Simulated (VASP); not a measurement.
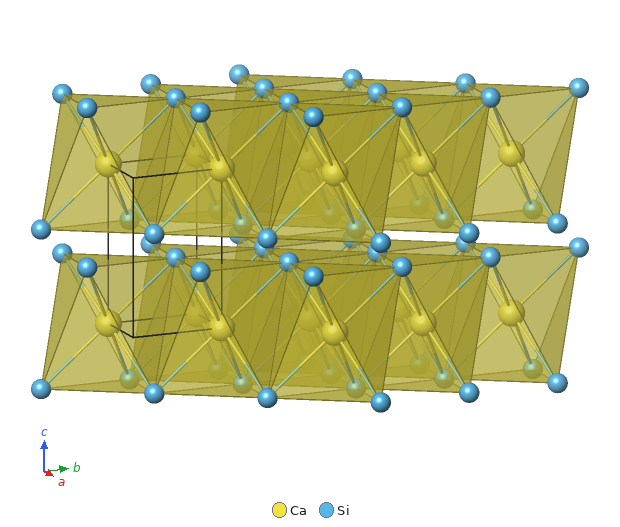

Polyhedra are drawn about Ca (bonds: Ca–Si below 3.4 Å); other atoms are plain spheres.

The compound is CaSi2 (space group P-3m1, No. 164), taken as an entry of the Crystallography Open Database, as set up for an electronic-structure calculation.

Question: What figure surrounds each Ca atom, and what does it share with the other drawn polyhedra?

Answer: Ca: CaSi6 octahedron, sharing edges with six neighbours.

Question: How do these polyhedra hang together as a whole?

Answer: They form layers of edge-sharing octahedra parallel to (001).

The PBE single point behind this (3 atoms in its input) took 74 s (wall time) on one MPI rank of AMD EPYC 7R43 (Zen 3). Command: `mpirun -np 1 vasp_std > vasp.out`. The host was shared, so the time is rough.
